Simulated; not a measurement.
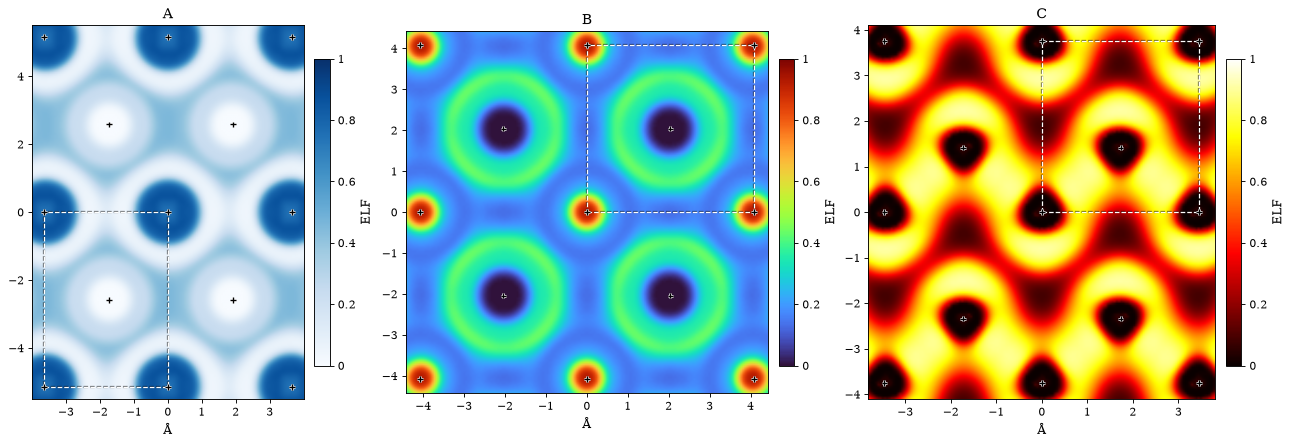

The ELF of 3 systems, each on a plane through atoms (crosses mark nuclei in the plane).

Theory: DFT PBEsol, scalar-relativistic, plane waves, PAW.

System 1: P, the (010) plane of the conventional cell. Space group Imma; a structure from a database of computed crystals, not necessarily the ambient phase; changed on purpose from its base cell (strained, and its atoms moved where the space group lets them); not relaxed (largest force 0.7 eV/Å); computed pressure about −2 GPa in this cell.

```
P
1.0
     3.45772    0.00000    0.00000
     0.00000    5.04608    0.00000
     0.00000    0.00000    3.75890
P
4
Direct
  0.00000 0.75000 0.06138
  0.50000 0.25000 0.56138
  0.00000 0.25000 0.93862
  0.50000 0.75000 0.43862
```

System 2: CaZn, the (110) plane of the conventional cell. Space group P4mm; a structure from a database of computed crystals, not necessarily the ambient phase; changed on purpose from its base cell (one atom moved).

System 3: Cu₃Sb, the (010) plane of the conventional cell. Space group Pm-3m; a structure from a database of computed crystals, not necessarily the ambient phase; changed on purpose from its base cell (strained, and its atoms moved where the space group lets them); computed pressure about −15 GPa in this cell; computed without spin polarisation.

```
Cu Sb
1.0
     4.07981    0.00000    0.00000
     0.00000    4.07981    0.00000
     0.00000    0.00000    4.07981
Cu Sb
3 1
Cartesian
  2.0399 2.0399 0.0000
  2.0399 0.0000 2.0399
  0.0000 2.0399 2.0399
  0.0000 0.0000 0.0000
```

Q: Match each panel to its system.

A: Panel A is system 2, CaZn: the plane holds Ca and Zn. Ca–Zn (3.11 Å): the ELF is about 0.20 at the midpoint; no localised pair shows between them. Panel B is system 3, Cu₃Sb: the plane holds Cu and Sb. Cu–Sb (2.88 Å): the ELF is about 0.40 at the midpoint. Panel C is system 1, P: the plane holds P. P–P (2.24 Å): the ELF peaks at about 0.90 between the atoms.

Time and hardware: 3 timed runs behind this (PBEsol single point; inputs of 2 to 4 atoms) took 14 to 23 s of wall time each, on one thread (processor not recorded). Launch command: `dft run input.yaml --threads 1 --pin off --max-ram 1331MiB --backend cpu --events-out ev --progress --plain --runs-dir out`. The program was a development build.
